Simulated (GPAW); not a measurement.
# Si (P-1) in GPAW: reference runs

How does Si come out in PBE? The cell is run as given.

Program: GPAW 26.7.0. These are calculated values, not measurements. Logs are shortened: lines on timing, memory, paths and dates and some standing lists are left out, and cuts for length are marked. The log counts tension as positive stress, the text compression.

### 1 The cell of the first run

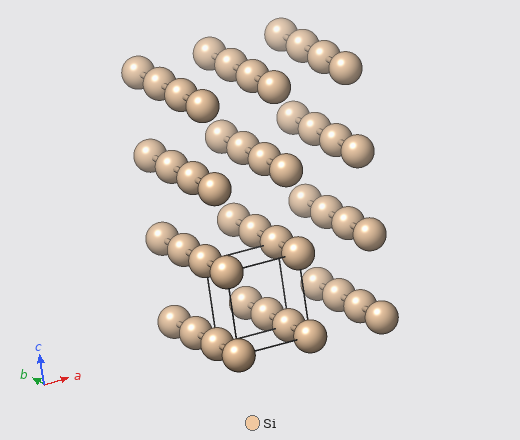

The structure, seen slightly off an axis (silicon light orange).

This isn't the form of Si at room conditions, which is diamond.

### 2 Single point, PBE (cell sheared at random, sigma 0.1, atoms nudged by 0.01 Å)

File run.py:

```python
from ase import Atoms
from ase.dft.bandgap import bandgap
from ase.io import write
from ase.units import Bohr, GPa
from gpaw import GPAW, PW
from gpaw.elf import elf_from_dft_calculation

atoms = Atoms(['Si'],
              cell=[[-0.38151126, 1.90029787, 1.97204257],
                    [1.69609995, 0.02693978, 1.56359153],
                    [1.96855757, 1.76430445, -0.24551784]],
              scaled_positions=[[0.0, 0.0, 0.0]],
              pbc=True)

calc = GPAW(mode=PW(600),
            xc='PBE',
            kpts={'size': (10, 14, 11), 'gamma': True},
            occupations={'name': 'fermi-dirac', 'width': 0.05},
            nbands=8,
            convergence={'density': 1e-05, 'energy': 1e-05},
            maxiter=150,
            txt='gpaw.txt')
atoms.calc = calc
energy = atoms.get_potential_energy()
forces = atoms.get_forces()
stress = atoms.get_stress()
calc.write('gs.gpw')
write('result.traj', atoms)
print(f'Energy: {energy:.6f} eV')
print('Forces (eV/A):')
print(forces.round(4))
print('Stress (GPa):', (stress / GPa).round(3))
print('Fermi level:', round(calc.get_fermi_level(), 4), 'eV')
print(f'Gap: {bandgap(calc)[0]:.4f} eV, direct: {bandgap(calc, direct=True)[0]:.4f} eV')

# fields on the real-space grid
write('density.cube', atoms, data=calc.get_pseudo_density() * Bohr**3)
write('potential.cube', atoms, data=calc.get_electrostatic_potential())
write('elf.cube', atoms, data=elf_from_dft_calculation(calc).data)
```

Potentials or basis: GPAW PAW data sets (gpaw-data 1.2.1), pw.

Started as:

```
$ OMP_NUM_THREADS=1 python run.py
```

gpaw.txt:

```text
__  _  _
 | _ |_)|_||  |
 |__||  | ||/\| - 26.7.0

Input parameters:
  mode=PW(ecut=600.0),
  convergence={'density': 1e-05, 'energy': 1e-05},
  kpts=MonkhorstPack(size=(10, 14, 11), gamma=True),
  maxiter=150,
  nbands=8,
  occupations=Occupations(name='fermi-dirac', width=0.05),
  xc=XC(name='PBE')

Diagonalizing LCAO Hamiltonian
Converting LCAO to pw mode

       Si

Atoms  # Å, Bohr magnetons
|   | symbol |        x |        y |        z |    initial magnetic moments |
|---|--------|----------|----------|----------|-----------------------------|
| 0 |     Si | 0.000000 | 0.000000 | 0.000000 | ( 0.0000,  0.0000,  0.0000) |

Unit cell  # Å
| periodic |         x |        y |         z |  lengths |    angles |
|----------|-----------|----------|-----------|----------|-----------|
|      yes | -0.381511 | 1.900298 |  1.972043 | 2.765074 | 60.644758 |
|      yes |  1.696100 | 0.026940 |  1.563592 | 2.307011 | 73.234578 |
|      yes |  1.968558 | 1.764304 | -0.245518 | 2.654857 | 67.047943 |

Number of symmetries: 2
Symmetry operations  # r_c * U_cc + t_c -> r_c
|   | kind |            matrix            |
|---|------|------------------------------|
| 0 |  E   |  1, 0, 0,  0, 1, 0,  0, 0, 1 |
| 1 |  i   | -1, 0, 0,  0,-1, 0,  0, 0,-1 |

BZ-sampling:
  Number of BZ points: 1540
  Number of IBZ points: 772

  Monkhorst-Pack size: [10, 14, 11]
  Monkhorst-Pack shift: [0.05, 0.03571428571428571, 0.0]

K-points  # in reciprocal-cell coordinates
|     |                                coordinates |     weight |
|-----|--------------------------------------------|------------|
|   0 | (  0.00000000,   0.00000000,   0.00000000) | 0.00064935 |
|   1 | (  0.00000000,   0.00000000,   0.09090909) | 0.00129870 |
|   2 | (  0.00000000,   0.00000000,   0.18181818) | 0.00129870 |
|   3 | (  0.00000000,   0.00000000,   0.27272727) | 0.00129870 |
|   4 | (  0.00000000,   0.00000000,   0.36363636) | 0.00129870 |
|   5 | (  0.00000000,   0.00000000,   0.45454545) | 0.00129870 |
|   6 | (  0.00000000,   0.07142857,  -0.45454545) | 0.00129870 |
|   7 | (  0.00000000,   0.07142857,  -0.36363636) | 0.00129870 |
|   8 | (  0.00000000,   0.07142857,  -0.27272727) | 0.00129870 |
|   9 | (  0.00000000,   0.07142857,  -0.18181818) | 0.00129870 |
| ... |                                            |            |
| 771 | (  0.50000000,   0.50000000,   0.45454545) | 0.00129870 |

Plane wave coefficients: 461
Cutoff: 600.0 eV

Spin-components: 1 (collinear spins)
Bands:           8
Projectors:      5
Spin-degeneracy: 2
Datatype:        complex128

Parallelization:
  kpt:    1
  domain: 1
  band:   1

Density:
  Valence electrons: 4.0
  Components: 1
  Grid points: [16 14 15]
  Charge: 0.0  # |e|

Potential:
  Grid points: [16 14 15]

species:
  Si:
    name:    Silicon
    Z:       14.0
    valence: 4
    core:    10
    charge:  0.0  # [|e|]
    compensation charges:
      type: gauss
      rc: 0.33  # [Å]
      lmax: 2
    cutoffs:
      filter: 1.86  # [Å]
      core: 2.06  # [Å]
    projectors
    | kind |    occ | energy [eV] | rcut [Å] |
    |------|--------|-------------|----------|
    |   3s |  2.000 |     -10.812 |    1.058 |
    |   3p |  2.000 |      -4.081 |    1.058 |
    |    s |        |      16.399 |    1.058 |
    |    p |        |      23.130 |    1.058 |
    |    d |        |       0.000 |    1.058 |

    Using partial waves for Si as LCAO basis

Reference energy: -7886.344250  # eV

eigensolver:
  PPCG
  Converge bands: occupied
  niter=2

density mixing:
  MSR1-Mixer
  Pratt-step length: 0.05
  Maximum mixing coefficient: 0.75
  Old densities: 10
  SVD Regularization: 0.005
  Good broyden scale: 1.0
  Trust region scale: 1.0
  Backstep threshold: 4.0
  History deletion threshold: 6.0
  Fourier metric: weight=20.0, sigma=0.015

occupation numbers:
  Fermi-Dirac:
    width: 0.0500  # eV

poisson solver:
  ecut: 4800.0  # eV

xc functional:
  name: PBE with 2 nearest neighbor stencil

convergence criteria:
- Maximum integral of absolute [dens]ity change: 1e-05 electrons / valence electron
- Maximum [total energy] change in last 3 cyles: 1e-05 eV / valence electron
- Maximum integral of absolute [eigenst]ate change: 4e-08 eV^2 / valence electron
maximum number of iterations: 150

SCF iterations
|iter     | |      energy | eigst |  dens |
|---------|-|-------------|-------|-------|
|iter:   1| |   -4.729236 | +0.11 |       |
|iter:   2| |   -4.729572 | -3.01 | -1.07 |
|iter:   3| |   -4.725269 | -3.00 | -1.10 |
|iter:   4| |   -4.725882 | -3.93 | -1.65 |
|iter:   5| |   -4.725892 | -5.52 | -2.52 |
|iter:   6| |   -4.725893c| -7.84c| -3.45 |
|iter:   7| |   -4.725893c| -8.48c| -3.87 |
|iter:   8| |   -4.725893c| -9.05c| -4.90 |
|iter:   9| |   -4.725893c|-10.69c| -6.00c|

Converged in 9 steps
Energy contributions relative to reference atoms: (reference = -7886.344250)

Energy contributions:
  Kinetic:           8.742938
  Coulomb:          -5.826900
  Zero:             -0.030715
  External:          0.000000
  Xc:               -7.609319
  Entropy:          -0.003795
  Spinorbit:         0.000000
  ----------------------------
  Free energy:      -4.727790
  Extrapolated:     -4.725893

dipole moment: (-7.153090, -8.042875, -7.168276)  # |e|*Ang

Fermi level: 10.226
Eigenvalues  # (at kpt = [0.000, 0.000, 0.000])
| band index |      eig [eV] | occ [0-2] |
|------------|---------------|-----------|
|          0 |        -4.927 |     2.000 |
|          1 |        16.010 |     0.000 |
|          2 |        17.116 |     0.000 |
|          3 |        20.562 |     0.000 |
|          4 |        21.194 |     0.000 |
|          5 |        28.062 |     0.000 |
|          6 |        28.844 |     0.000 |
|          7 |        30.563 |     0.000 |

No gap
No difference between direct/indirect transitions

Forces  # eV/Ang
|       x |       y |       z |
|---------|---------|---------|
| 0.00000 | 0.00000 | 0.00000 |  # Si   0

Stress tensor  # eV/Ang^3
|         x |         y |         z |
|-----------|-----------|-----------|
| -0.159211 | -0.031217 | -0.089844 |
| -0.031217 | -0.018214 |  0.045215 |
| -0.089844 |  0.045215 | -0.118903 |

# Writing to gs.gpw (mode='')
```

It took 49 s on 1 thread of Arm Neoverse V1, shared host; peak memory 0.22 GiB.

Results:

| Item | Value |
| --- | --- |
| Free energy | -4.7278 eV |
| Pressure | 15.8 GPa |
| Band gap on the k mesh | none (metal or under the smearing width) |

Stress tensor (GPa, compression positive):
```
25.51  5.00 14.39
 5.00  2.92 -7.24
14.39 -7.24 19.05
```

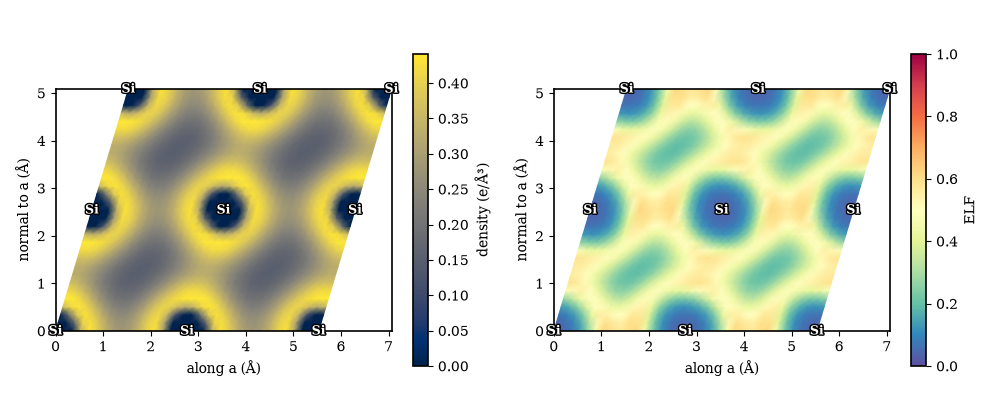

Density (left) and ELF (right) in the ac plane at y = 0.000 (fractional), which holds Si. Only atoms in the plane are labelled. Both are smooth pseudo-fields of the valence electrons: close to the nuclei they are not physical.

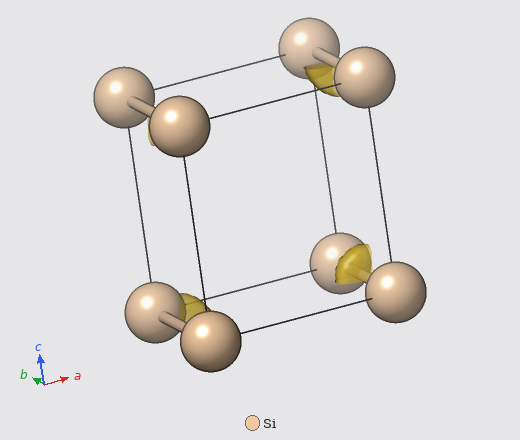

Surface of ELF = 0.70, just under the lower of the main maxima, in one cell; it is cut at the cell's faces.

ELF peaks at 0.76 on the Si–Si line, 1.2 Å from Si.

Caveat: so large a pressure means that the cell lies far from this level's equilibrium, or that cutoff or potentials fall short.
